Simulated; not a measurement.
# Band-structure calculation of Mg3ZnO4 (part 2 of 2)

The same run, continued: Mg3ZnO4 (P4/mmm, 8 atoms in the cell); DFT, HSE06, plane waves, PAW, no spin polarisation; cutoff 420 eV, 6×6×2 k-mesh, fixed occupations. The structure derives from a Materials Project entry. The geometry comes from this level: r2SCAN.

Geometry of the input (Å; fractional positions):
```
2.9865  0.0000  0.0000
0.0000  2.9865  0.0000
0.0000  0.0000  8.4389
Mg 0.5000  0.5000  0.7505
Mg 0.0000  0.0000  0.5000
Mg 0.5000  0.5000  0.2495
Zn 0.0000  0.0000  0.0000
O  0.0000  0.0000  0.2524
O  0.5000  0.5000  0.0000
O  0.0000  0.0000  0.7476
O  0.5000  0.5000  0.5000
```

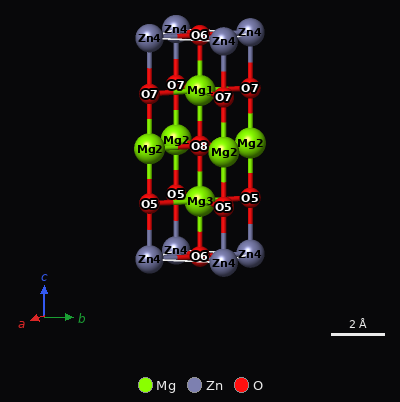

Fig. 1: The structure as given in the input (ball-and-stick view of the cell of the calculation, seen slightly off an axis; atoms are numbered from 1 in the order of the input). An atom can appear more than once, as a periodic image.

## What the program printed, continued
```
SCF iter   1: F=—  HF=-11369.499316 eV  |F-HF|=—  |Δ(HF+E_count)|=         —  Δρ=8.03e-5  dr2=3.74e-6  ethr=1.21e-6  ⟨swp⟩=2.9  Hψ=1751  notcnv=0
preconditioner: auto → none  [insulator: Δε(μ)=4.527 eV  Ē_g=17.117 eV  n_scr=26 (ndim 8)  ℏωp=27.7 eV  f_vac=0.000]
SCF iter   2: F=—  HF=-11369.499318 eV  |F-HF|=—  |Δ(HF+E_count)|=   1.33e-6  Δρ=2.35e-5  dr2=3.37e-7  ethr=4.86e-9  ⟨swp⟩=4.1  Hψ=2804  notcnv=0
SCF iter   3: F=—  HF=-11369.499319 eV  |F-HF|=—  |Δ(HF+E_count)|=   1.31e-6  Δρ=1.74e-5  dr2=1.41e-7  ethr=3.30e-10  ⟨swp⟩=4.4  Hψ=2484  notcnv=0
SCF iter   4: F=—  HF=-11369.499319 eV  |F-HF|=—  |Δ(HF+E_count)|=   2.78e-8  Δρ=4.72e-6  dr2=1.23e-8  ethr=2.07e-10  ⟨swp⟩=3.0  Hψ=2093  notcnv=0
SCF iter   5: F=—  HF=-11369.499319 eV  |F-HF|=—  |Δ(HF+E_count)|=   1.32e-9  Δρ=1.58e-6  dr2=4.88e-9  ethr=1.23e-11  ⟨swp⟩=3.5  Hψ=2132  notcnv=0
SCF iter   6: F=-11369.499319 eV  HF=-11369.499319 eV  |F-HF|=5.26e-9  |Δ(HF+E_count)|=   2.78e-8  Δρ=2.98e-6  dr2=5.60e-9  ethr=2.10e-12 (applied; sched 1.83e-12)  ⟨swp⟩=5.0  Hψ=2592  notcnv=0  defer=2
SCF 3 converged in 6 iterations: F = -11369.499319 eV  dr2 = 5.60e-9
  Residual-converged pass: ⟨swp⟩=2.5  Hψ=1580  notcnv=0  max |occ|·‖R‖ = 8.8e-7 eV (tolerance 8.9e-7 eV)  dr2=5.59e-9  dr2_onsite=9.27e-10  max |Δocc| = 0.0e0
hybrid outer 2: dexx = +1.395e-6 eV, tail = 6.38e-8 eV, Δε = 4.89e-3 eV (about 1.61e-4 eV left of the loop's levels), ΔF = 2.23e-3 eV/Å (tail 6.54e-4)
the search or the solves at the SCF's close seem to have found levels that the self-consistency loop had missed (the run counts 1). By its estimate they hold under 1e-12 electrons; where the run keeps them, the occupations were computed again with them
NSCF: frozen V_eff on 7 k-points
hybrid SCF converged: 2 outer / 13 inner (+3 warm-up), last move |dexx| = 1.40e-6 eV, tail = 6.38e-8 eV
Stability not checked: this state was not tested for a lower state beside it, because the functional holds exact exchange (a hybrid, or Hartree-Fock), whose exchange loop this test does not read (fock_operator; see scf.lower_state_search)
Free energy (F): -11369.499319 eV
Frozen-core exchange: fock
Harris-Foulkes:  -11369.499319 eV  (|F-HF|=5.26e-9)
Internal energy: -11369.499319 eV  (E = F + TS)
E sigma→0 (E₀):  -11369.499319 eV
Fermi energy:    8.014747 eV
--- Per-component energies (eV) ---
  E_band       = -974.247805
  E_kinetic    = 1078.301951
  E_local      = -6544.578770  (includes V_loc(G=0)·N_el)
  E_nonlocal   = 1095.917113
  E_hartree    = 2386.041347
  E_xc         = -421.904443
  E_vxc        = -439.084881  (∫ρ·V_xc dr)
  E_exx        = -275.988395  (= α·E_x^exact, valence–valence)
  E_paw        = -3174.465714  (= ΣΔE_a)
  E_vpaw       = -384.920156  (= ΣTr[D̂ρ^β])
  E_aug_tail   = 0.009483  (compensation charges beyond the density's cutoff)
  E_ewald      = -5513.261274
  E_core_change = 0.429384  (= ΣΔE_core)
  E_smearing   = -0.000000  (= −TS)
  E_closure    = 0.000000  (closes the sum)
  Σ components = -11369.499319   (vs F -11369.499319, Δ=0.00e0)
--- Forces (eV/Å), atoms counted from 1 ---
  atom   1  Mg     0.00000000     0.00000000    -0.03707834
  atom   2  Mg    -0.00000000     0.00000000     0.00000000
  atom   3  Mg     0.00000000     0.00000000     0.03707834
  atom   4  Zn     0.00000000     0.00000000     0.00000000
  atom   5  O      0.00000000     0.00000000    -0.00163030
  atom   6  O      0.00000000     0.00000000     0.00000000
  atom   7  O      0.00000000     0.00000000     0.00163030
  atom   8  O      0.00000000     0.00000000     0.00000000
  max |Σ_I F_I| component: 6.94e-18 eV/Å
--- Stress (GPa, compression-positive) ---
       -0.049122       0.000000       0.000000
        0.000000      -0.049122       0.000000
        0.000000       0.000000      -0.078546
  P = ⅓ Tr σ = -0.0589 GPa (-0.589 kbar)
--- Band table (eV; the first three rows and the last of 20) ---
  k-point 0: bands = ["-69.4546", "-69.4545", "-69.3347", "-34.3726", "-34.3692", "-34.3474", "-34.3474", "-34.3465", "-34.3465", "-34.2480", "-34.2244", "-34.2244", "-11.7946", "-10.9739", "-10.8451", "-10.0566", "1.6579", "1.7286", "2.1739", "2.1739", "2.1824", "2.6751", "4.3771", "4.9881", "5.5451", "5.5451", "6.2614", "6.2614", "6.4932", "6.4932", "7.1196", "7.1652", "7.1652", "12.5428", "16.1217", "17.0159", "18.5194", "18.5208", "20.1761"]
  k-point 1: bands = ["-69.4546", "-69.4545", "-69.3347", "-34.3736", "-34.3682", "-34.3474", "-34.3474", "-34.3466", "-34.3466", "-34.2481", "-34.2244", "-34.2244", "-11.6898", "-11.3355", "-10.4787", "-10.1650", "1.5511", "1.7286", "2.1736", "2.1736", "2.1825", "2.9441", "3.8694", "5.6167", "5.6167", "6.0147", "6.0190", "6.0190", "6.2698", "6.7527", "6.7527", "7.0766", "7.0766", "13.3189", "14.8513", "17.6286", "18.6490", "18.8445", "19.6583"]
  k-point 2: bands = ["-69.4539", "-69.4538", "-69.3341", "-34.3708", "-34.3694", "-34.3587", "-34.3583", "-34.3456", "-34.3449", "-34.2468", "-34.2346", "-34.2230", "-11.5856", "-10.8299", "-10.7120", "-10.0237", "1.5977", "1.7168", "1.8306", "1.8508", "2.1832", "3.1129", "3.8505", "4.1797", "5.0146", "5.8600", "6.1054", "6.2508", "6.5112", "6.5271", "6.7348", "6.9245", "7.1631", "13.6871", "16.6331", "17.2008", "18.7872", "19.5798", "20.6574"]
  k-point 19: bands = ["-69.4489", "-69.4489", "-69.3292", "-34.3838", "-34.3838", "-34.3819", "-34.3819", "-34.3605", "-34.3604", "-34.2588", "-34.2588", "-34.2455", "-10.4377", "-10.0391", "-10.0175", "-9.8263", "1.7721", "1.7721", "1.8602", "2.5146", "2.7013", "2.7646", "2.7646", "3.4220", "3.4220", "4.8922", "4.8922", "5.2716", "5.3497", "5.4346", "5.4346", "5.6493", "5.8323", "15.8671", "19.0387", "19.0387", "19.9829", "19.9925", "20.0302"]
```

## File bands.tsv
```
# k_distance	band_0	band_1	band_2	band_3	band_4	band_5	band_6	band_7	band_8	band_9	band_10	band_11	band_12	band_13	band_14	band_15	band_16	band_17	band_18	band_19	band_20	band_21	band_22	band_23	band_24	band_25	band_26	band_27	band_28	band_29	band_30	band_31	band_32	band_33	band_34	band_35	band_36	band_37	band_38
# fermi_ev = 8.014747
# lock_threshold_ev = 1e-6
# [0, 0, 0] at k_distance = 0.000000
# [0, 0.5, 0] at k_distance = 1.051920
# [0.5, 0.5, 0] at k_distance = 2.103840
# [0, 0, 0.5] at k_distance = 3.637353
# [0, 0.5, 0.5] at k_distance = 4.689273
# [0.5, 0.5, 0.5] at k_distance = 5.741193
# [0, -0.5, 0.442708] at k_distance = 8.093744
# levels_relative_to = fermi_ev
# free_energy_ev = -11369.499319
# largest_residual_norms_ev = 1.171e-4 8.896e-5 7.175e-5 2.278e-4 2.279e-4 1.849e-4 1.850e-4 2.265e-4 2.175e-4 2.288e-4 2.288e-4 2.150e-4 2.892e-4 2.890e-4 3.162e-4 2.723e-4 1.391e-3 1.392e-3 1.805e-3 2.409e-3 2.188e-3 1.542e-3 9.232e-4 1.495e-3 1.495e-3 9.603e-4 1.237e-3 1.239e-3 1.184e-3 1.393e-3 2.148e-3 8.327e-4 1.040e-3 6.714e-4 1.115e-3 1.117e-3 5.687e-4 1.207e-3 1.771e-3
0.000000	-77.469342	-77.469265	-77.349461	-42.387363	-42.383941	-42.362153	-42.362153	-42.361266	-42.361266	-42.262767	-42.239133	-42.239133	-19.809359	-18.988688	-18.859821	-18.071340	-6.356831	-6.286099	-5.840810	-5.840810	-5.832301	-5.339606	-3.637691	-3.026648	-2.469660	-2.469660	-1.753319	-1.753319	-1.521556	-1.521556	-0.895138	-0.849590	-0.849590	4.528062	8.106980	9.001135	10.504680	10.506016	12.161367
1.051920	-77.466561	-77.466515	-77.346886	-42.410403	-42.406092	-42.385957	-42.378021	-42.354998	-42.354886	-42.278347	-42.259325	-42.233542	-18.685749	-18.403425	-18.291326	-18.144137	-7.466734	-6.971312	-6.868381	-6.384933	-5.803530	-5.191720	-4.875419	-4.521457	-4.141693	-3.118510	-2.516069	-1.563815	-1.533711	-1.447323	-1.394674	-0.545438	-0.000130	8.162433	8.566058	10.042609	10.301704	12.560367	12.639650
2.103840	-77.463656	-77.463595	-77.343964	-42.398606	-42.398606	-42.396602	-42.396602	-42.376004	-42.374445	-42.273526	-42.273526	-42.260285	-18.453993	-18.088952	-17.996447	-17.839201	-6.222069	-6.222069	-6.178206	-5.500161	-5.401460	-5.401460	-5.313470	-4.191122	-4.191122	-3.628490	-3.628490	-2.832955	-2.445915	-2.363575	-2.336505	-2.336505	-2.266526	7.641148	10.749174	10.749174	11.075812	12.442178	12.442178
3.637353	-77.469371	-77.469241	-77.349463	-42.388322	-42.382934	-42.362102	-42.362102	-42.361318	-42.361318	-42.262811	-42.239133	-42.239133	-19.704521	-19.350249	-18.493399	-18.179715	-6.463671	-6.286101	-5.841178	-5.841178	-5.832288	-5.070654	-4.145371	-2.398015	-2.398015	-2.000022	-1.995787	-1.995787	-1.744898	-1.262091	-1.262091	-0.938151	-0.938151	5.304192	6.836522	9.613819	10.634239	10.829716	11.643524
4.689273	-77.466537	-77.466536	-77.346884	-42.410516	-42.405977	-42.385141	-42.378889	-42.354943	-42.354941	-42.278292	-42.259326	-42.233542	-18.682700	-18.358421	-18.337593	-18.147850	-7.458534	-6.900150	-6.868334	-6.171419	-5.803432	-5.232417	-5.181827	-4.896944	-4.271531	-2.220028	-2.044283	-1.988422	-1.564203	-1.446733	-1.394555	-0.944718	0.000000	8.497965	9.169943	9.350935	9.768564	11.981682	13.521527
5.741193	-77.463625	-77.463625	-77.343964	-42.398533	-42.398533	-42.396675	-42.396675	-42.375273	-42.375173	-42.273524	-42.273524	-42.260284	-18.452449	-18.053894	-18.032277	-17.841037	-6.242600	-6.242600	-6.154508	-5.500160	-5.313470	-5.250130	-5.250130	-4.592780	-4.592780	-3.122554	-3.122554	-2.743116	-2.665059	-2.580183	-2.580183	-2.365447	-2.182433	7.852393	11.023950	11.023950	11.968135	11.977709	12.015438
8.093744	-77.466541	-77.466532	-77.346885	-42.410513	-42.405980	-42.385171	-42.378858	-42.354952	-42.354932	-42.278294	-42.259326	-42.233542	-18.682800	-18.362326	-18.333648	-18.147730	-7.458799	-6.902630	-6.868333	-6.180337	-5.803432	-5.223818	-5.182812	-4.875645	-4.276449	-2.248427	-2.108680	-1.924684	-1.564181	-1.446748	-1.394552	-0.926761	0.000003	8.483720	9.103524	9.420270	9.788435	11.988753	13.505553
```

## File rho_z.tsv
```
# z_ang	rho[e/angstrom^3]
# format = dft-planar-average/11
# lattice	2.986531788	0.000000000	0.000000000
# lattice	0.000000000	2.986531788	0.000000000
# lattice	0.000000000	0.000000000	8.438894009
# sites	8
# site	12	1.493265894	1.493265894	6.333457947
# site	12	0.000000000	0.000000000	4.219447005
# site	12	1.493265894	1.493265894	2.105436062
# site	30	0.000000000	0.000000000	0.000000000
# site	8	0.000000000	0.000000000	2.129928853
# site	8	1.493265894	1.493265894	0.000000000
# site	8	0.000000000	0.000000000	6.308965156
# site	8	1.493265894	1.493265894	4.219447005
0.000000	2.559460e0
0.140648	2.218677e0
0.281296	1.508333e0
0.421945	8.995761e-1
0.562593	5.323934e-1
0.703241	3.347289e-1
0.843889	2.267027e-1
0.984538	1.732699e-1
1.125186	1.584747e-1
1.265834	1.778427e-1
1.406482	2.433359e-1
1.547131	4.112320e-1
1.687779	7.895064e-1
1.828427	1.395138e0
1.969075	2.004669e0
2.109724	2.267392e0
2.250372	2.014367e0
2.391020	1.418392e0
2.531668	8.226778e-1
2.672316	4.422294e-1
2.812965	2.642506e-1
2.953613	1.867830e-1
3.094261	1.544260e-1
3.234909	1.529358e-1
3.375558	1.819080e-1
3.516206	2.552375e-1
3.656854	4.291919e-1
3.797502	8.091720e-1
3.938151	1.409506e0
4.078799	2.010108e0
4.219447	2.266486e0
4.360095	2.010108e0
4.500743	1.409506e0
4.641392	8.091720e-1
4.782040	4.291919e-1
4.922688	2.552375e-1
5.063336	1.819080e-1
5.203985	1.529358e-1
5.344633	1.544260e-1
5.485281	1.867830e-1
5.625929	2.642506e-1
5.766578	4.422294e-1
5.907226	8.226778e-1
6.047874	1.418392e0
6.188522	2.014367e0
6.329171	2.267392e0
6.469819	2.004669e0
6.610467	1.395138e0
6.751115	7.895064e-1
6.891763	4.112320e-1
7.032412	2.433359e-1
7.173060	1.778427e-1
7.313708	1.584747e-1
7.454356	1.732699e-1
7.595005	2.267027e-1
7.735653	3.347289e-1
7.876301	5.323934e-1
8.016949	8.995761e-1
8.157598	1.508333e0
8.298246	2.218677e0
```

## Results in brief

```csv
quantity,value
outcome,converged
space group (tolerance 0.01 Å),P4/mmm (123)
electrons treated,66
free energy,−11369.4993 eV
Fermi energy,8.015 eV
gap on the k-point mesh,4.53 eV
pressure,−0.06 GPa
largest force (length of the vector),0.037 eV/Å
hardware,"4 threads of AMD EPYC (Zen 3), 189 GiB of memory available, shared host"
wall time,3.5 min (CPU time 7.2 min)
peak memory,1.7 GiB
```

## Notes

The program warns: the exchange loop's threshold is looser than advised for the stress; the SCF threshold is looser than advised for the printed stress.
